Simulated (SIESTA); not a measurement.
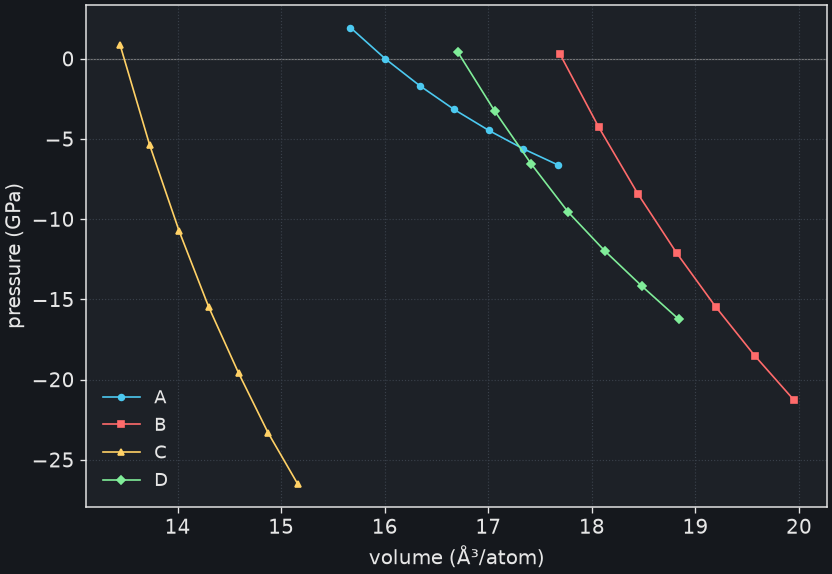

The plot gives the computed pressure against volume, with one curve for each element, for Al, Au, Rh and Ta (all in space group P6_3/mmc (No. 194)). The labels are replaced by letters.

How it was computed, with SIESTA 5.4.2: DFT in numerical atomic orbitals with pseudopotentials, no spin polarisation; energies at scaled volumes of the given cell, shape and fractions fixed, counted from the fit's minimum, third-order Birch-Murnaghan fit. Level: LDA.

```json
{"setting": "occupations", "value": "Fermi–Dirac"}
{"setting": "smearing width", "value": "0.05 eV"}
{"setting": "potentials", "value": "PseudoDojo 0.4 standard, converted to PSML, two zetas on semicore shells"}
```

Which letter stands for which compound?

A: Al; B: Ta; C: Rh; D: Au.

Limits of the calculation: the fit and the printed pressures may not fully agree, or the minimum may lie near the end of the range (Ta, Rh, Au); mulliken charges mean little with such far-reaching orbitals; short basis over semicore shells (Ta, Au); spin-orbit coupling left out, heavy elements (Au); the atomic fractions, and in a volume scan the shape, are frozen while scaling, which makes layered, chain and framework solids too stiff.

Time and hardware: 4 timed runs behind this (LDA equation of state; inputs of 2 atoms) took 4.3 to 7.8 min of wall time each, on one thread of various AMD EPYC, Arm Neoverse and Intel Xeon processors. The hosts were shared, so the times are rough.
